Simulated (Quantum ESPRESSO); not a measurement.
## Energy of SnS along an even scaling of the cell

System: SnS (Pnma, 8 atoms in the cell).
Method: Kohn-Sham DFT of a periodic cell, LDA, GBRV 1.5 LDA, no spin polarisation (Quantum ESPRESSO 7.5).

The 7 runs differ only in the geometry, by an even scaling of the cell at fixed fractional positions. The structure derives from an entry of the Crystallography Open Database.

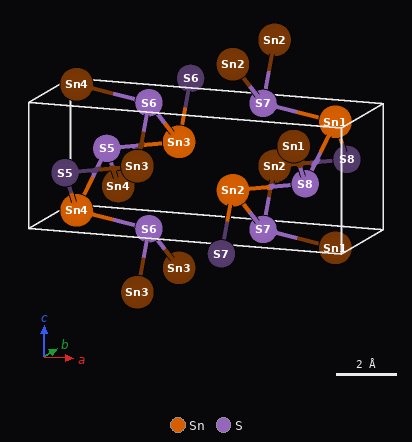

Figure 1. The structure of run 4 (ball-and-stick view of the cell of the calculation, seen slightly off an axis; neighbours outside the cell are drawn fainter; atoms are numbered from 1 in the order of the input). An atom can appear more than once, as a periodic image.

**Input of run 4**
```
&CONTROL
  calculation = 'scf'
  prefix = 'pwscf'
  outdir = './tmp'
  pseudo_dir = './pseudo'
  tstress = .true.
  disk_io = 'nowf'
/
&SYSTEM
  ibrav = 0
  nat = 8
  ntyp = 2
  ecutwfc = 68
  ecutrho = 544
  nbnd = 52
  occupations = 'smearing'
  smearing = 'fd'
  degauss = 0.00367493
/
&ELECTRONS
  conv_thr = 1.6d-09
  electron_maxstep = 120
  mixing_beta = 0.5
/
ATOMIC_SPECIES
Sn   118.7100 sn_lda_v1.4.uspp.F.UPF
S     32.0600 s_lda_v1.4.uspp.F.UPF
CELL_PARAMETERS angstrom
  11.2000000000    0.0000000000    0.0000000000
   0.0000000000    3.9870000000    0.0000000000
   0.0000000000    0.0000000000    4.3340000000
ATOMIC_POSITIONS crystal
Sn     0.8806000000    0.7500000000    0.8802000000
Sn     0.6194000000    0.2500000000    0.3802000000
Sn     0.3806000000    0.7500000000    0.6198000000
Sn     0.1194000000    0.2500000000    0.1198000000
S      0.1492000000    0.7500000000    0.5207000000
S      0.3508000000    0.2500000000    0.0207000000
S      0.6492000000    0.7500000000    0.9793000000
S      0.8508000000    0.2500000000    0.4793000000
K_POINTS automatic
2 4 3 0 0 0
```

Command:
```bash
OMP_NUM_THREADS=1 mpirun -n 2 pw.x -in pw.in > pw.out
```

Run 5 differs from it as follows:
```diff
-  11.2000000000    0.0000000000    0.0000000000
-   0.0000000000    3.9870000000    0.0000000000
-   0.0000000000    0.0000000000    4.3340000000
+  11.2741743471    0.0000000000    0.0000000000
+   0.0000000000    4.0134047430    0.0000000000
+   0.0000000000    0.0000000000    4.3627028232
```

**Results, with one run withheld**

| run | volume per atom (Å³) | free energy per atom, from the lowest run given (meV) | pressure (GPa) | gap on the mesh (eV) |
| --- | --- | --- | --- | --- |
| 1 | 22.740 | 2.29 | 1.34 | 0.81 |
| 2 | 23.224 | 0.00 | −0.12 | 0.87 |
| 3 | 23.708 | 1.90 | −1.42 | 0.92 |
| 4 | 24.192 | 7.51 | −2.57 | 0.97 |
| 5 | 24.675 | ? | ? | ? |
| 6 | 25.159 | 28.43 | −4.56 | 1.05 |
| 7 | 25.643 | 43.05 | −5.39 | 1.08 |

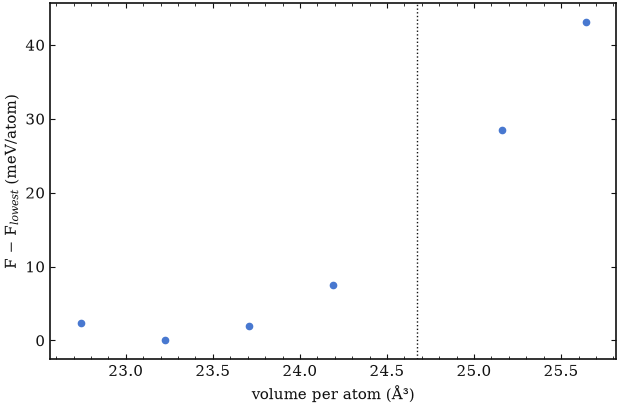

Figure 2. Free energy per atom of the runs given; the dotted line marks run 5.

Fit the runs given and predict run 5.

A cubic polynomial in V^(−2/3) (the Birch–Murnaghan form), fitted to the 6 runs given, misses them by at most 0.01 meV per atom. With x = V^(−2/3) − 0.11994 Å⁻², it reads F = 5.8297 − 4067.5 x + 7.062e+05 x² + 1.1155e+06 x³ (meV per atom). At run 5 it gives 16.47 meV per atom, and the run itself gives 16.47. The slope of the fit gives a pressure −dF/dV of −3.48 GPa there, and the run prints −3.62 GPa. The two needn't agree exactly: the fit is approximate, and the printed stress is taken on a finite basis. The fit has its minimum at 23.238 Å³ per atom, where V d²F/dV² gives 66.2 GPa. Cell shape and fractional positions are held, so this is the stiffness under even scaling; the relaxed bulk modulus wasn't computed and can be far lower in a crystal of layers, chains or molecules like this one. The gap on the mesh goes, without turning, from 0.81 eV in run 1 to 1.08 eV in run 7; run 5 has 1.01 eV. These are gaps of this functional on this mesh, which can miss the band edges; they aren't the measured gap.

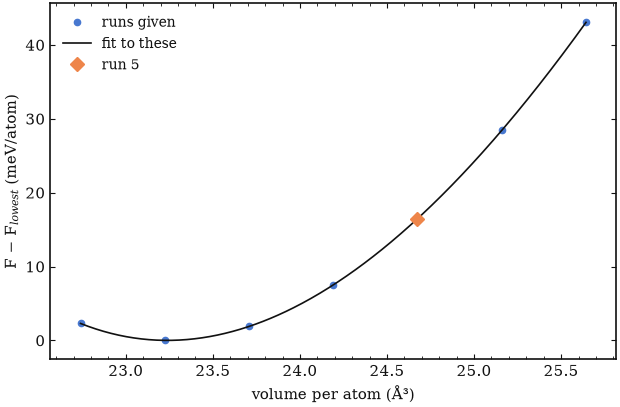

Figure 3. The fit and the withheld run.

**Some lines of the output (run 5)**
```
[...]
     total energy              =    -732.20378364 Ry
     total energy              =    -732.24275670 Ry
     total energy              =    -732.24792937 Ry
     total energy              =    -732.24891310 Ry
     total energy              =    -732.24904748 Ry
     total energy              =    -732.24905766 Ry
     total energy              =    -732.24906021 Ry
     total energy              =    -732.24906036 Ry
     total energy              =    -732.24906038 Ry
     the Fermi energy is     8.0613 ev
!    total energy              =    -732.24906039 Ry
     The total energy is F=E-TS. E is the sum of the following terms:
     Computing stress (Cartesian axis) and pressure
          total   stress  (Ry/bohr**3)                   (kbar)     P=      -36.18
```

Notes: Points of doubt noted for this run: coarse mesh.

Timing: 7 timed runs behind this (LDA single point; inputs of 8 atoms) took 2.3 to 2.9 min of wall time each (median 2.7 min), on 2 MPI ranks of Arm Neoverse V1. The hosts were shared, so the times are rough.
